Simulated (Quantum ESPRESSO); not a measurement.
**Energy of Au along an even scaling of the cell**

System: Au (P6₃/mmc, 2 atoms in the cell).
Method: Kohn-Sham DFT of a periodic cell, PBEsol, GBRV 1.5 PBEsol, no spin polarisation (Quantum ESPRESSO 7.5).

The 7 runs differ only in the geometry, by an even scaling of the cell at fixed fractional positions. The structure derives from an entry of the Crystallography Open Database.

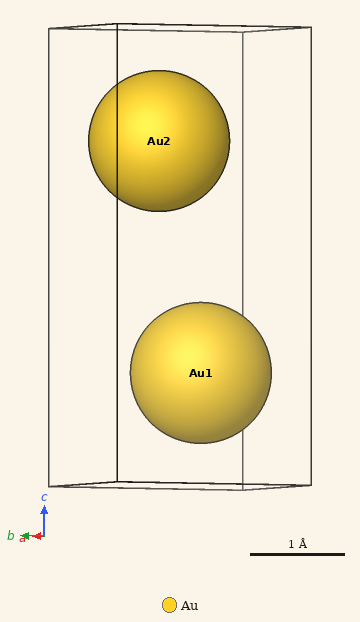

Figure 1. The structure of run 4 (spheres-only view of the cell of the calculation, seen at an oblique angle; atoms are numbered from 1 in the order of the input). An atom can appear more than once, as a periodic image.

**The input of run 4**
```
&CONTROL
  calculation = 'scf'
  prefix = 'pwscf'
  outdir = './tmp'
  pseudo_dir = './pseudo'
  tprnfor = .true.
  tstress = .true.
  disk_io = 'low'
/
&SYSTEM
  ibrav = 0
  celldm(1) = 8
  nat = 2
  ntyp = 1
  ecutwfc = 45
  ecutrho = 360
  nbnd = 18
  occupations = 'smearing'
  smearing = 'fd'
  degauss = 0.00367493
/
&ELECTRONS
  conv_thr = 4d-10
  electron_maxstep = 120
  mixing_beta = 0.5
/
ATOMIC_SPECIES
Au   196.9666 au_pbesol_v1.uspp.F.UPF
CELL_PARAMETERS alat
  0.6850257201768   0.0000000000000   0.0000000000000
 -0.3425128600884   0.5932496759248   0.0000000000000
  0.0000000000000   0.0000000000000   1.1527329360217
ATOMIC_POSITIONS crystal
Au     0.6666666667    0.3333333333    0.2500000000
Au     0.3333333333    0.6666666667    0.7500000000
K_POINTS automatic
11 11 6 0 0 0
```

**File pp_density.in of run 4**
```
&INPUTPP
  prefix = 'pwscf'
  outdir = './tmp'
  filplot = 'density.dat'
  plot_num = 0
/
&PLOT
  nfile = 1
  filepp(1) = 'density.dat'
  iflag = 3
  output_format = 6
  fileout = 'density.cube'
/
```

**File pp_potential.in of run 4**
```
&INPUTPP
  prefix = 'pwscf'
  outdir = './tmp'
  filplot = 'potential.dat'
  plot_num = 11
/
&PLOT
  nfile = 1
  filepp(1) = 'potential.dat'
  iflag = 3
  output_format = 6
  fileout = 'potential.cube'
/
```

Command:
```bash
OMP_NUM_THREADS=1 mpirun -n 2 pw.x -nk 2 -in pw.in > pw.out
OMP_NUM_THREADS=1 mpirun -n 1 pp.x -in pp_density.in > pp_density.out
OMP_NUM_THREADS=1 mpirun -n 1 pp.x -in pp_potential.in > pp_potential.out
```

Lattice vectors (Å) and fractional positions of run 4:
```
   2.900000    0.000000    0.000000
  -1.450000    2.511474    0.000000
   0.000000    0.000000    4.880000
Au  0.666667  0.333333  0.250000
Au  0.333333  0.666667  0.750000
```

Run 6 has the same physical settings and fractional positions; its lattice vectors (Å) are:
```
   2.938162    0.000000    0.000000
  -1.469081    2.544523    0.000000
   0.000000    0.000000    4.944218
```

**Results, with one run withheld**

| run | volume per atom (Å³) | free energy per atom, from the lowest run given (meV) | pressure (GPa) |
| --- | --- | --- | --- |
| 1 | 16.705 | 2.67 | 3.05 |
| 2 | 17.060 | 0.00 | −0.72 |
| 3 | 17.416 | 5.15 | −4.00 |
| 4 | 17.771 | 17.10 | −6.87 |
| 5 | 18.127 | 34.98 | −9.35 |
| 6 | 18.482 | ? | ? |
| 7 | 18.837 | 85.40 | −13.35 |

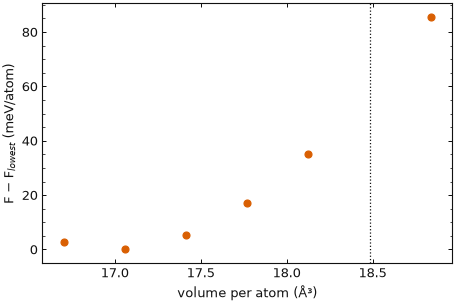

Figure 2. Free energy per atom of the runs given; the dotted line marks run 6.

Estimate the energy of run 6 from the others.

A cubic polynomial in V^(−2/3) (the Birch–Murnaghan form), fitted to the 6 runs given, misses them by at most 0.01 meV per atom. With x = V^(−2/3) − 0.14763 Å⁻², it reads F = 11.575 − 6361.2 x + 8.4731e+05 x² + 4.7349e+06 x³ (meV per atom). At run 6 it gives 57.97 meV per atom, and the run itself gives 57.98. The slope of the fit gives a pressure −dF/dV of −11.42 GPa there, and the run prints −11.49 GPa. The two needn't agree exactly: the fit is approximate, and the printed stress carries an error of its own. The fit has its minimum at 16.997 Å³ per atom, where V d²F/dV² gives 172 GPa. Cell shape and fractional positions are held, so this is the stiffness under even scaling; the relaxed bulk modulus wasn't computed.

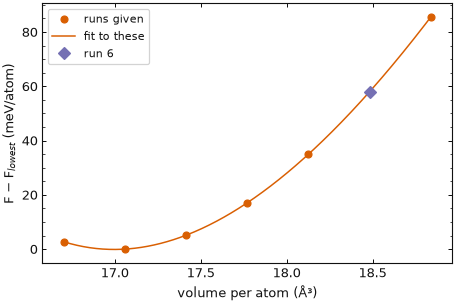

Figure 3. The fit and the withheld run.

**Some lines of the output (run 6)**
```
[...]
     number of k points=    64  Fermi-Dirac smearing, width (Ry)=  0.0037
     total energy              =    -229.44904319 Ry
     total energy              =    -229.48959447 Ry
     total energy              =    -229.49129316 Ry
     total energy              =    -229.49138997 Ry
     total energy              =    -229.49141203 Ry
     total energy              =    -229.49141422 Ry
     total energy              =    -229.49141423 Ry
     total energy              =    -229.49141424 Ry
     the Fermi energy is    13.6041 ev
!    total energy              =    -229.49141424 Ry
     The total energy is F=E-TS. E is the sum of the following terms:
     Computing stress (Cartesian axis) and pressure
          total   stress  (Ry/bohr**3)                   (kbar)     P=     -114.92
```

Notes: Spin–orbit coupling is left out, which matters for Au.

Timing: 7 timed runs behind this (PBEsol single point; inputs of 2 atoms) took 13 to 17 s of wall time each (median 15 s), on 2 MPI ranks of Arm Neoverse V2. The hosts were shared with other jobs.
